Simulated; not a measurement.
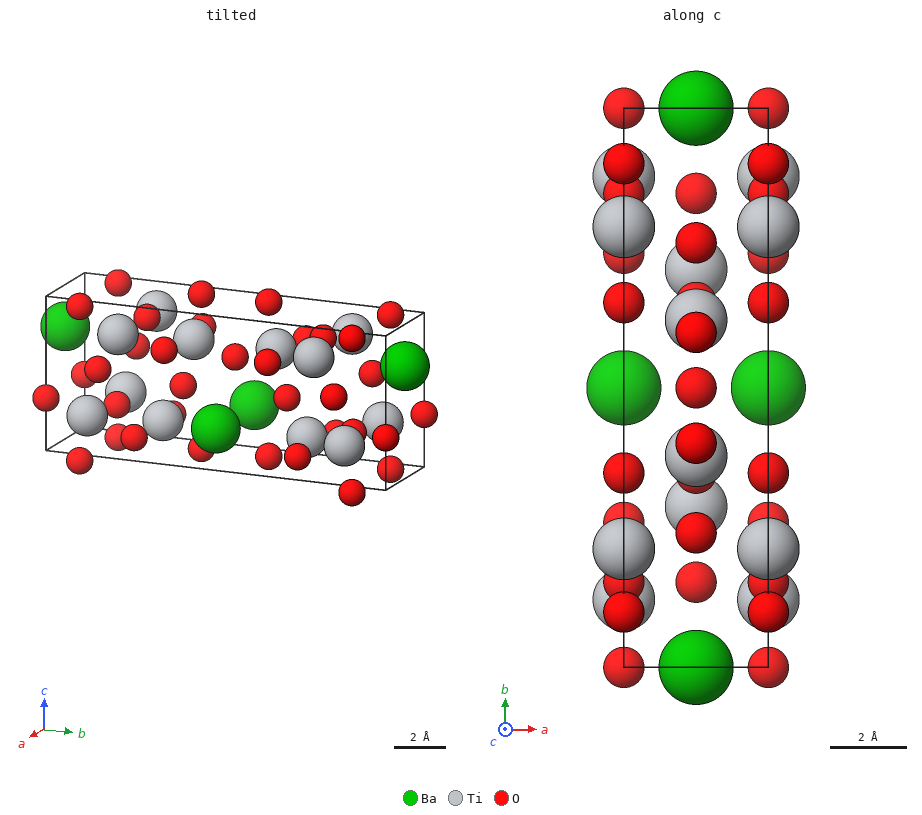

A spheres-only rendering, viewed slightly off an axis and along the c axis. One conventional unit cell is framed, with atoms on its boundary repeated.

BaTi4O9, space group Pmmn (No. 59), a = 3.83 Å, b = 14.81 Å, c = 6.39 Å, α = 90.00°, β = 90.00°, γ = 90.00°.

Electronic-structure method: DFT PBE+U, scalar-relativistic, plane waves, PAW. Parameters: a plane-wave cutoff of 420 eV, k-point mesh 6×2×4, Gaussian smearing of 0.02 eV, U_eff = 4.00 eV on Ti d, no spin polarisation.

Is the electronic structure metallic or gapped?

An insulator at this level, with a gap of 3.24 eV on the k-mesh (the true edges may lie between mesh points, so the gap can be somewhat smaller).

Provenance: a structure listed in the Materials Project. Atoms and cell were optimised with the program, DFT PBE+U, scalar-relativistic, plane waves, PAW.

Run time: the PBE+U cell relaxation behind this (28 atoms in its input) needed 15 min on 4 threads of AMD EPYC (Zen 3), with a peak memory of 2.5 GiB. The host was shared with other jobs. The program was a development build.
